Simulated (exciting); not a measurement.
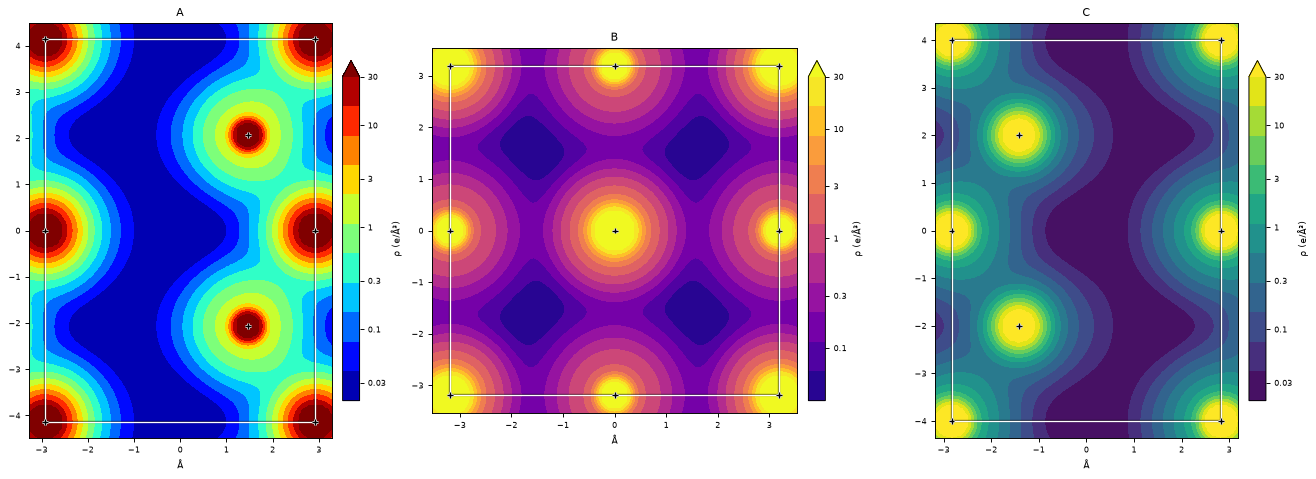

The total electron density of 3 systems, each on a plane through atoms (crosses mark nuclei in the plane).

All numbers below come from Kohn-Sham DFT of a periodic cell, LDA, all-electron LAPW+lo, shipped species files in exciting sodium.

System 1: ZnSe, the (110) plane of the conventional cell. Space group F-43m.

```
CELL_PARAMETERS angstrom
5.66760 0.00000 0.00000
0.00000 0.00000 -5.66760
0.00000 5.66760 0.00000
ATOMIC_POSITIONS crystal
Se 0.75000 0.75000 0.25000
Se 0.25000 0.75000 0.75000
Se 0.25000 0.25000 0.25000
Se 0.75000 0.25000 0.75000
Zn 0.50000 0.50000 0.00000
Zn 0.00000 0.50000 0.50000
Zn 0.00000 0.00000 0.00000
Zn 0.50000 0.00000 0.50000
```

System 2: HgS, the (101) plane of the conventional cell. Space group F-43m.

System 3: BaS, the (100) plane of the conventional cell. Space group Fm-3m.

```
Ba S
1.0
     6.38750    0.00000    0.00000
     0.00000    6.38750    0.00000
     0.00000    0.00000    6.38750
Ba S
4 4
Cartesian
  0.0000 0.0000 0.0000
  3.1938 3.1938 0.0000
  3.1938 0.0000 3.1938
  0.0000 3.1938 3.1938
  3.1938 0.0000 0.0000
  0.0000 3.1938 0.0000
  0.0000 0.0000 3.1938
  3.1938 3.1938 3.1938
```

### Which map belongs to which system?

Panel A is system 2, HgS: the plane holds Hg and S. Hg–S (2.53 Å): ρ at the midpoint is about 0.48 e/Å³. Panel B is system 3, BaS: the plane holds Ba and S. Ba–S (3.19 Å): ρ is about 0.16 e/Å³ halfway. Panel C is system 1, ZnSe: the plane holds Se and Zn. Zn–Se (2.45 Å): the density is about 0.46 e/Å³ at the midpoint.

Wall-clock times with 2 atoms in the input: LDA single point (2 runs), 36 to 49 s each on 1 to 2 threads of Intel Xeon Platinum 8375C (Ice Lake); LDA band structure, 2.4 min on one thread of Arm Neoverse V2. Launch command of the longest: `OMP_NUM_THREADS=1 exciting_smp`. The times give a sense of scale, and aren't a controlled comparison. The hosts were shared with other jobs, which can slow a run.
